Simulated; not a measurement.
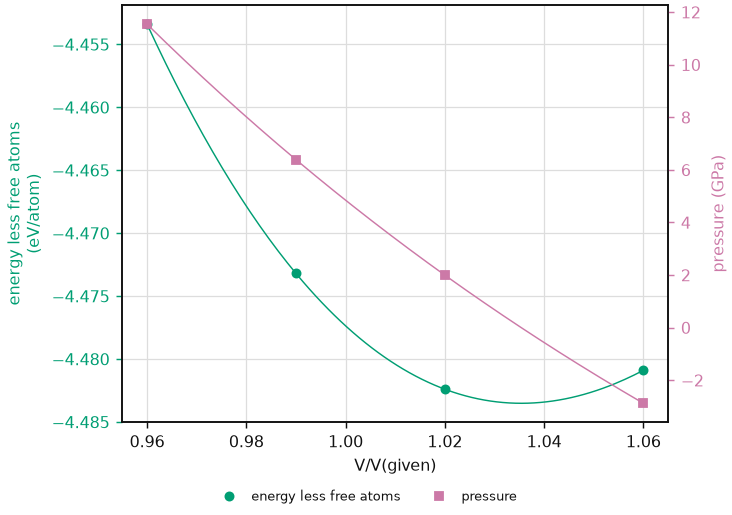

The plot gives the computed energy less free atoms and pressure against V/V(given) for ZnO, space group P6_3mc (No. 186).

The given structure:
```xyz
4
Lattice="3.2494 0.0000 0.0000 -1.6247 2.8141 0.0000 0.0000 0.0000 5.2038" Properties=species:S:1:pos:R:3 pbc="T T T"
Zn    0.0000    1.8761    0.0000
Zn    1.6247    0.9380    2.6019
O     0.0000    1.8761    1.9884
O     1.6247    0.9380    4.5903
```

Calculation: periodic Kohn-Sham DFT of a crystal at fixed atoms, scaled to the stated factor times the given cell; pressure positive in compression, energy less spherical unpolarised free atoms. Level: PBE.

method all-electron LAPW; relativity scalar; k mesh 11×11×6; occupations Fermi–Dirac; smearing width 0.02 eV; basis error target 0.5 (meV/atom); nucleus Gaussian.

V(given) is 11.90 Å³/atom.

Where is the energy less free atoms lowest, and are there other minima?

The lowest computed point is at V/V(given) 1.02 (−4.4824 eV/atom), and no other minimum shows among the points.

How does the pressure vary with V/V(given)?

It falls from 11.5 GPa at V/V(given) 0.96 to −2.9 GPa at 1.06, and changes sign near 1.04.

Keep in mind: shape and atomic fractions are frozen while scaling, which makes layered, chain and framework solids too stiff.

The computed values:

```tsv
V/V(given)	energy less free atoms (eV/atom)	pressure (GPa)
0.96	-4.4534	11.5
0.99	-4.4732	6.4
1.02	-4.4824	2.0
1.06	-4.4809	-2.9
```

Time and hardware: 4 timed runs behind this (inputs of 4 atoms) needed 49 to 55 s of wall time each, on one thread of Intel Xeon 6975P-C (Granite Rapids). Launch command: `dft run input.yaml --threads 1 --pin off --max-ram 4096MiB --backend cpu --events-out ev --progress --plain --runs-dir out`. The hosts were shared, and the program was a development build.
